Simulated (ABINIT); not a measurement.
## HfS₃: single-point calculation (part 2 of 2)

The same run, continued: HfS₃ (P2₁/m, 8 atoms in the cell); Kohn-Sham DFT of a periodic cell, PBE, JTH PAW PBE v2.0, no spin polarisation (ABINIT 10.8.3); cutoff 544.23 eV, 5×7×3 k-mesh, fermi-dirac of 0.05 eV. The structure derives from a Materials Project entry.

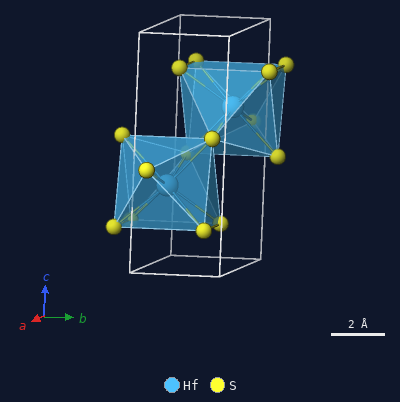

Fig. 1: The structure (polyhedral view of the cell of the calculation, seen slightly off an axis; polyhedra are completed across the faces of the cell). An atom can appear more than once, as a periodic image.

**What the program printed, continued**
```
================================================================================

 ----iterations are completed or convergence reached----

 Mean square residual over all n,k,spin=   25.547E-07; max=  64.724E-05
 reduced coordinates (array xred) for    8 atoms
       0.714415150000      0.250000000000      0.348640460000
       0.285584850000      0.750000000000      0.651359540000
       0.472842780000      0.750000000000      0.178048550000
       0.527157220000      0.250000000000      0.821951450000
       0.762297640000      0.750000000000      0.551901010000
       0.237702360000      0.250000000000      0.448098990000
       0.124270960000      0.250000000000      0.821815220000
       0.875729040000      0.750000000000      0.178184780000
 rms dE/dt=  3.4860E-02; max dE/dt=  7.3247E-02; dE/dt below (all hartree)
    1      -0.000306141591      0.000000000000     -0.022414595054
    2       0.000306141591      0.000000000000      0.022414595054
    3       0.072751159647     -0.000000000000     -0.000249785760
    4      -0.072751159647      0.000000000000      0.000249785760
    5       0.001628164255      0.000000000000     -0.045116299062
    6      -0.001628164255      0.000000000000      0.045116299062
    7       0.073246630358      0.000000000000     -0.037200837319
    8      -0.073246630358      0.000000000000      0.037200837319

 cartesian coordinates (angstrom) at end:
    1      3.24739636899968     0.89972111250000     3.16895142409234
    2      0.68073319930032     2.69916333750000     5.92050257700765
    3      2.21287474442755     2.69916333750000     1.61836410518755
    4      1.71525482387245     0.89972111250000     7.47108989591244
    5      3.24811739672476     2.69916333750000     5.01647884355563
    6      0.68001217157524     0.89972111250000     4.07297515754437
    7     -0.35300359581781     0.89972111250000     7.46985163959387
    8      4.28113316411781     2.69916333750000     1.61960236150612

 cartesian forces (hartree/bohr) at end:
    1      0.00003155488696    -0.00000000000000     0.00130913741937
    2     -0.00003155488696    -0.00000000000000    -0.00130913741937
    3     -0.00749866953617     0.00000000000000    -0.00098029312485
    4      0.00749866953617    -0.00000000000000     0.00098029312485
    5     -0.00016781953390    -0.00000000000000     0.00260435299406
    6      0.00016781953390    -0.00000000000000    -0.00260435299406
    7     -0.00754973911564    -0.00000000000000     0.00116417787465
    8      0.00754973911564    -0.00000000000000    -0.00116417787465
 frms,max,avg= 3.2154645E-03 7.5497391E-03   0.000E+00  0.000E+00  0.000E+00 h/b

 cartesian forces (eV/Angstrom) at end:
    1      0.00162261752741    -0.00000000000000     0.06731855276016
    2     -0.00162261752741    -0.00000000000000    -0.06731855276016
    3     -0.38559709113332     0.00000000000000    -0.05040869924670
    4      0.38559709113332    -0.00000000000000     0.05040869924670
    5     -0.00862962740180    -0.00000000000000     0.13392121548352
    6      0.00862962740180    -0.00000000000000    -0.13392121548352
    7     -0.38822319449652    -0.00000000000000     0.05986443326512
    8      0.38822319449652    -0.00000000000000    -0.05986443326512
 frms,max,avg= 1.6534583E-01 3.8822319E-01   0.000E+00  0.000E+00  0.000E+00 e/A
 length scales=  1.000000000000  1.000000000000  1.000000000000 bohr
              =  0.529177210544  0.529177210544  0.529177210544 angstroms
 Fermi (or HOMO) energy (hartree) =   0.11806   Average Vxc (hartree)=  -0.36549
 Eigenvalues (hartree) for nkpt=  32  k points:
 kpt#   1, nband= 36, wtk=  0.00952, kpt=  0.0000  0.0000  0.0000 (reduced coord)
  -2.17299   -2.17297   -1.02384   -1.02284   -1.01936   -1.01910   -1.01683   -1.01614
  -0.46121   -0.45186   -0.36897   -0.32143   -0.27396   -0.27335   -0.11647   -0.10590
  -0.08328   -0.06939   -0.06504   -0.03234   -0.02753    0.00835    0.02191    0.05669
   0.07357    0.07981    0.08130    0.08598    0.09140    0.09613    0.13981    0.16383
   0.23536    0.23801    0.24681    0.25771
      occupation numbers for kpt#   1
   2.00000    2.00000    2.00000    2.00000    2.00000    2.00000    2.00000    2.00000
   2.00000    2.00000    2.00000    2.00000    2.00000    2.00000    2.00000    2.00000
   2.00000    2.00000    2.00000    2.00000    2.00000    2.00000    2.00000    2.00000
   2.00000    2.00000    2.00000    2.00000    2.00000    1.99999    0.00001    0.00000
   0.00000    0.00000    0.00000    0.00000
 prteigrs : prtvol=0 or 1, do not print more k-points.

 Fermi (or HOMO) energy (eV) =   3.21256   Average Vxc (eV)=  -9.94562
 Eigenvalues (   eV  ) for nkpt=  32  k points:
 kpt#   1, nband= 36, wtk=  0.00952, kpt=  0.0000  0.0000  0.0000 (reduced coord)
 -59.13019  -59.12942  -27.86005  -27.83284  -27.73821  -27.73106  -27.66945  -27.65048
 -12.55009  -12.29572  -10.04030   -8.74643   -7.45496   -7.43837   -3.16945   -2.88174
  -2.26615   -1.88828   -1.76991   -0.87995   -0.74906    0.22714    0.59625    1.54262
   2.00205    2.17176    2.21232    2.33954    2.48717    2.61582    3.80435    4.45806
   6.40460    6.47645    6.71606    7.01257
 prteigrs : prtvol=0 or 1, do not print more k-points.

--- !EnergyTerms
iteration_state     : {dtset: 1, }
comment             : Components of total free energy in Hartree
kinetic             :  3.74482372036888E+01
hartree             :  4.11996896093827E+01
xc                  : -4.03044313174451E+01
Ewald energy        : -1.10376537249911E+02
psp_core            :  1.08564157912293E+01
local_psp           : -7.38821033784648E+01
PAW spherical_terms : -2.73055961222973E+01
internal            : -1.62364325463817E+02
'-kT*entropy'       : -4.77581308982398E-08
total_energy        : -1.62364325511575E+02
total_energy_eV     : -4.41815837406366E+03
...

--- !EnergyTermsDC
iteration_state     : {dtset: 1, }
comment             : '"Double-counting" decomposition of free energy'
band_energy         : -2.53576360368223E+01
Ewald energy        : -1.10376537249911E+02
psp_core            :  1.08564157912293E+01
xc_dc               : -5.07936425433053E+01
PAW spherical_terms :  1.33070716011758E+01
internal            : -1.62364328437633E+02
'-kT*entropy'       : -4.77581308982398E-08
total_energy_dc     : -1.62364328485391E+02
total_energy_dc_eV  : -4.41815845498531E+03
...

--- !EnergyTermsWithPAWCore
iteration_state     : {dtset: 1, }
comment             : 'Components of total free energy, including PAW core contributions'
Total energy        : -3.25525015939513E+04
Total energy DC     : -3.25525015969252E+04
Total energy (eV)   : -8.85798694145922E+05
Total energy DC (eV): -8.85798694226844E+05
...

 Cartesian components of stress tensor (hartree/bohr^3)
  sigma(1 1)= -6.53045777E-05  sigma(3 2)=  0.00000000E+00
  sigma(2 2)= -4.83258350E-05  sigma(3 1)= -8.22245336E-07
  sigma(3 3)= -5.54135709E-05  sigma(2 1)=  0.00000000E+00

-Cartesian components of stress tensor (GPa)         [Pressure=  1.6578E+00 GPa]
- sigma(1 1)= -1.92132701E+00  sigma(3 2)=  0.00000000E+00
- sigma(2 2)= -1.42179515E+00  sigma(3 1)= -2.41912930E-02
- sigma(3 3)= -1.63032354E+00  sigma(2 1)=  0.00000000E+00

== END DATASET(S) ==============================================================
================================================================================

 -outvars: echo values of variables after computation  --------
            acell      1.0000000000E+00  1.0000000000E+00  1.0000000000E+00 Bohr
           etotal     -1.6236432849E+02
            fcart      3.1554886957E-05 -9.2794802196E-31  1.3091374194E-03
                      -3.1554886957E-05 -9.2794802196E-31 -1.3091374194E-03
                      -7.4986695362E-03  6.4956361538E-30 -9.8029312485E-04
                       7.4986695362E-03 -9.2794802196E-31  9.8029312485E-04
                      -1.6781953390E-04 -9.2794802196E-31  2.6043529941E-03
                       1.6781953390E-04 -9.2794802196E-31 -2.6043529941E-03
                      -7.5497391156E-03 -9.2794802196E-31  1.1641778746E-03
                       7.5497391156E-03 -9.2794802196E-31 -1.1641778746E-03
            rprim      9.7018756855E+00  0.0000000000E+00  0.0000000000E+00
                       0.0000000000E+00  6.8009059693E+00  0.0000000000E+00
                      -2.2787866143E+00  0.0000000000E+00  1.7176578696E+01
           strten     -6.5304577742E-05 -4.8325835031E-05 -5.5413570884E-05
                       0.0000000000E+00 -8.2224533601E-07  0.0000000000E+00
           xangst      3.2473963690E+00  8.9972111250E-01  3.1689514241E+00
                       6.8073319930E-01  2.6991633375E+00  5.9205025770E+00
                       2.2128747444E+00  2.6991633375E+00  1.6183641052E+00
                       1.7152548239E+00  8.9972111250E-01  7.4710898959E+00
                       3.2481173967E+00  2.6991633375E+00  5.0164788436E+00
                       6.8001217158E-01  8.9972111250E-01  4.0729751575E+00
                      -3.5300359582E-01  8.9972111250E-01  7.4698516396E+00
                       4.2811331641E+00  2.6991633375E+00  1.6196023615E+00
             xred      7.1441515000E-01  2.5000000000E-01  3.4864046000E-01
                       2.8558485000E-01  7.5000000000E-01  6.5135954000E-01
                       4.7284278000E-01  7.5000000000E-01  1.7804855000E-01
                       5.2715722000E-01  2.5000000000E-01  8.2195145000E-01
                       7.6229764000E-01  7.5000000000E-01  5.5190101000E-01
                       2.3770236000E-01  2.5000000000E-01  4.4809899000E-01
                       1.2427096000E-01  2.5000000000E-01  8.2181522000E-01
                       8.7572904000E-01  7.5000000000E-01  1.7818478000E-01
 Calculation completed.
```

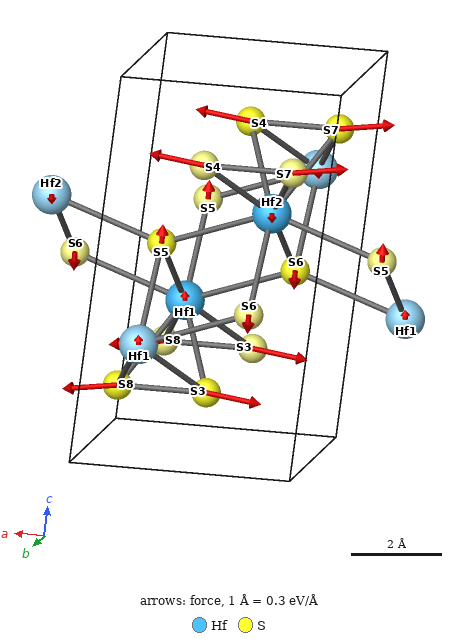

Fig. 2: Forces on the atoms as red arrows (ball-and-stick view of the cell of the calculation, seen at an oblique angle; neighbours outside the cell are drawn fainter; atoms are numbered from 1 in the order of the input). The largest act on S3, S4, S7, S8 (0.39 eV/Å); S5, S6 (0.13 eV/Å). The geometry is not a stationary point of this energy.

This output came from the following input.

**Input file**
```
pp_dirpath "./"
pseudos "Hf.GGA_PBE-JTH.xml, S.GGA_PBE-JTH.xml"

structure "poscar:POSCAR"
natom 8
chkprim 0
chksymtnons 0
tolsym 1.0e-6

ecut 544.227725 eV
pawecutdg 40.0
pawxcdev 0

kptopt 1
ngkpt 5 7 3
nshiftk 1
shiftk 0.0 0.0 0.0

ixc 11

nband 36
occopt 3
tsmear 0.05 eV

nstep 100
tolvrs 1.0e-9

iomode 3
prtwf 0
prteig 0
prtebands 0
enunit 2
prtden 1
prtvha 1
prtvclmb 1
prtpot 1
```

**File POSCAR**
```
HfS3
1.0
    5.1340115123      0.0000000000      0.0000000000
    0.0000000000      3.5988844500      0.0000000000
   -1.2058819440      0.0000000000      9.0894540011
Hf S
2 6
Direct
    0.7144151500      0.2500000000      0.3486404600  Hf
    0.2855848500      0.7500000000      0.6513595400  Hf
    0.4728427800      0.7500000000      0.1780485500  S
    0.5271572200      0.2500000000      0.8219514500  S
    0.7622976400      0.7500000000      0.5519010100  S
    0.2377023600      0.2500000000      0.4480989900  S
    0.1242709600      0.2500000000      0.8218152200  S
    0.8757290400      0.7500000000      0.1781847800  S
```

Run as:
```bash
mpirun --bind-to none -np 4 abinit run.abi > log 2>&1
```

**Results in brief**

- outcome: converged
- space group (tolerance 0.01 Å): P2₁/m (11)
- electrons treated: 60
- free energy: −4418.1585 eV
- Fermi energy: 3.213 eV
- gap on the k-point mesh: 1.12 eV
- pressure: 1.66 GPa
- largest force (length of the vector): 0.393 eV/Å
- hardware: 4 threads of Arm Neoverse V2, 24 GiB of memory available, shared host
- wall time: 72 s (CPU time 4.8 min)
- peak memory: 0.76 GiB

Spin–orbit coupling is left out, which matters for Hf.
